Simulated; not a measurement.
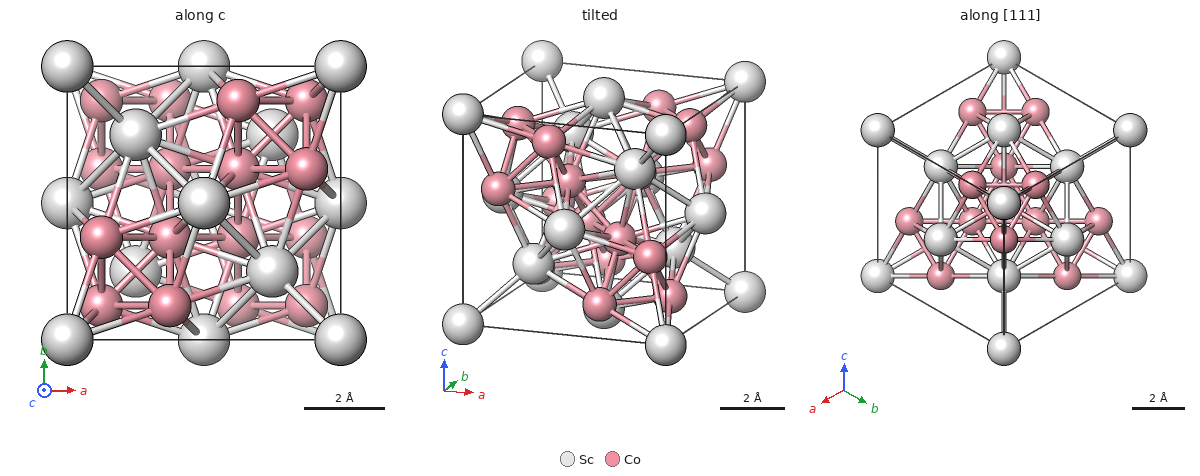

The crystal in a ball-and-stick representation, seen along the c axis, slightly off an axis and along [111]. The parallelepiped is the conventional unit cell.

Size of the cell: a = 6.890 Å, b = 6.890 Å, c = 6.890 Å, α = 90.00°, β = 90.00°, γ = 90.00°.

Question: Work out the formula from the picture.

Answer: ScCo2. The cell holds 8 Sc, 16 Co, counting shared atoms by their share.

Question: State the lattice type.

Answer: Face-centred cubic.

Question: What structure family is shown?

Answer: Cubic Laves phase (C15, MgCu₂ type).

Provenance: a structure as deposited in the Crystallography Open Database. Earlier steps of the study may have refined or changed the cell and positions. A calculation with the program used it as input.

Time and hardware: a run of the PBE single point behind this (6 atoms in its input) took 3.9 min on one thread of Arm Neoverse V1, with a peak memory of 0.99 GiB. The host was shared, and the program was a development build.
